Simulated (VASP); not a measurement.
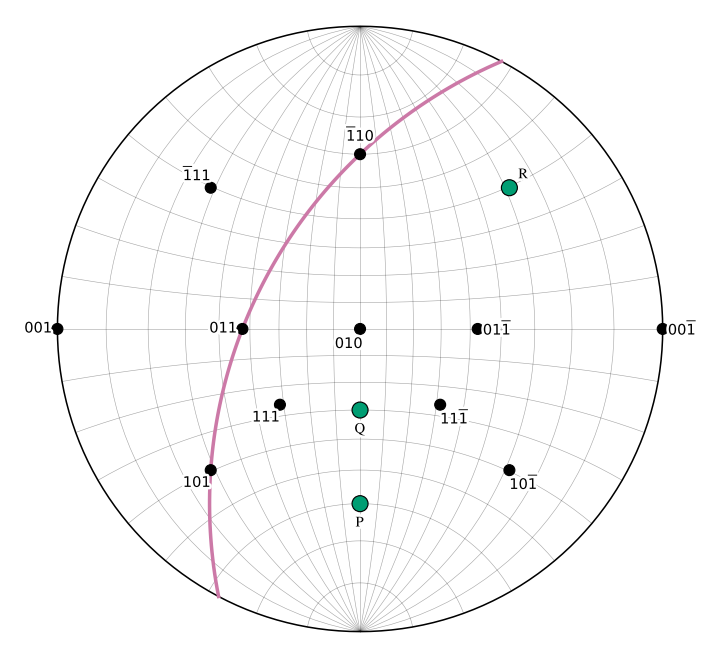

For ErGa2, an entry of the Crystallography Open Database, as set up for an electronic-structure calculation: stereographic projection of plane normals (upper hemisphere) centred on (0 1 0). All values are computed from the atomic coordinates in the standard setting (tolerance 0.002 Å).

a = 4.230 Å, b = 4.230 Å, c = 4.000 Å, α = 90.00°, β = 90.00°, γ = 120.00°.

Question: Index the poles marked P, Q, R.

Answer: P is (1 0 0), in four indices (1 0 −1 0), 60.0° from the centre; Q is (1 1 0), in four indices (1 1 −2 0), 30.0° from the centre; R is (−1 1 −1), in four indices (−1 1 0 −1), 68.4° from the centre.

Question: Which zone does the coloured great circle trace?

Answer: The zone [1 1 −1]: its poles satisfy h + k − l = 0.

Question: What is the angle between the normals of (0 1 1) and (0 0 −1), and what are their d_hkl = 1/|g|?

Answer: 132.5°; d = 2.702 Å and 4.000 Å.

Time and hardware: the PBE single point behind this (3 atoms in its input) needed 8.8 min of wall time on one MPI rank of Intel Xeon Platinum 8259CL (Skylake/Cascade Lake). The command was `mpirun -np 1 vasp_std > vasp.out`. The host was shared with other jobs, which can slow a run.
